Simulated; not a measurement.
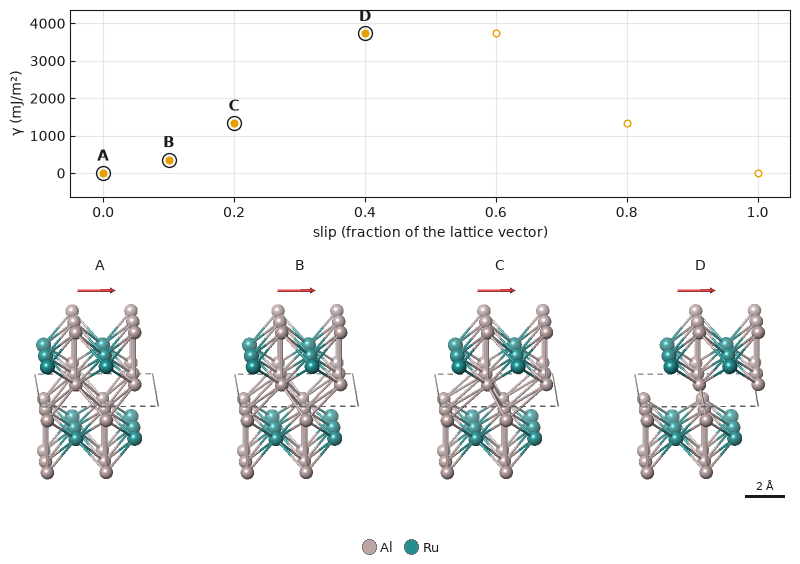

Energy scan for crystalline Al$_{3}$Ru$_{2}$ (I4/mmm), in which the crystal above a cut along the (0 0 1) plane of the conventional cell (between a plane of Al below and one of Al above, 1.60 Å apart) is slid rigidly by fractions of an in-plane lattice vector 3.08 Å long (a generalised stacking fault). One cut stands in each cell, which starts 14.3 Å high; nothing is relaxed, and the dashed outline marks the cut, the arrow on top the direction of slip. The lettered frames are marked on the plot. Hollow markers are points alike by symmetry, not computed again. The picture is a ball-and-stick view of the layers on both sides of the cut, seen from the side, nearly along the cut plane.

These are results of DFT r2SCAN, scalar-relativistic, plane waves, PAW, not measurements. Set-up: plane-wave cutoff 500 eV; k-point mesh 15 × 15 × 4; occupations gaussian; smearing width 0.15 eV; no spin polarisation. Energies (free energies at the smearing named) are counted from the relaxed crystal.

Read off the main features of the energy profile.

Answer. The curve starts and ends at zero, since a full lattice vector restores the crystal. Its highest computed point is 3730 mJ/m² at slip 0.40 and 0.60. The points are too sparse to place its extrema closely. Relaxation across the fault would lower the values.

The computed points:

```csv
slip (fraction of the lattice vector),γ (mJ/m²)
0.00,0
0.10,359
0.20,1334
0.40,3730
0.60,3730
0.80,1334
1.00,0
```

Points that are alike by symmetry were computed once.

Cost: 4 of the runs behind this (r2SCAN single point; inputs of 10 atoms) took 37 s to 1.9 min of wall time each, on 2 threads of Arm Neoverse V2. Launch command: `dft run input.yaml --threads 2 --pin off --max-ram 5120MiB --backend cpu --events-out ev --progress --plain --runs-dir out`. The hosts were shared with other jobs. The program was a development build.
